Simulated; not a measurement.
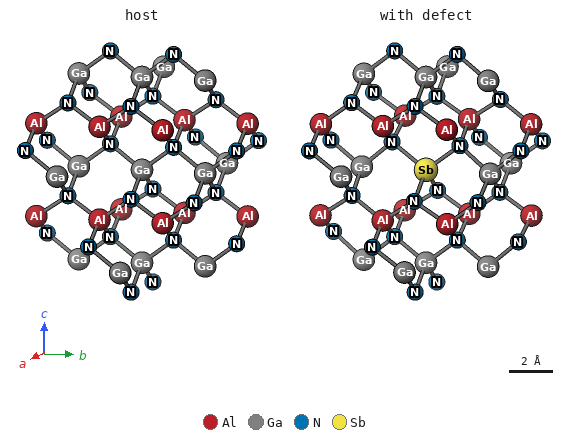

Left: perfect AlGaN$_{2}$. Right: the same region with one point defect, after relaxing the atoms in a supercell of 32 sites. A ball-and-stick model of the atoms within 6.0 Å of one point, in a slice 5.0 Å thick across the line of sight, seen slightly off an axis.

Level of theory: DFT PBE, scalar-relativistic, plane waves, PAW. Settings: plane-wave cutoff 420 eV; k-point mesh 2 × 2 × 2; occupations gaussian; smearing width 0.01 eV; mesh shifted by (0.5, 0.5, 0.5); collinear spin. The cell is small and the k-mesh coarse, so the numbers are rough. A uniform background neutralises the charged cell. The axes drawn are those of the host's conventional cell.

Q: What kind of defect was made?

A: A gallium atom is replaced by antimony.

The charge state of the cell is +1.

Q: What does the relaxation do around it?

A: In the host the Ga atom has 4 N at 1.97 Å; the Sb atom ends with 4 N at 2.11 Å. Of the host's atoms, a nitrogen atom moves furthest from its site, by 0.14 Å. The cell's net moment is 1.00 μB.

Wall times with 32 atoms in the input, where recorded: PBE single point, 12 s on 4 threads of Arm Neoverse N1; PBE relaxation, 78 s on 4 threads (processor not recorded). The times give a sense of scale, and aren't a controlled comparison. Some machines were shared with other jobs. The program was a development build.
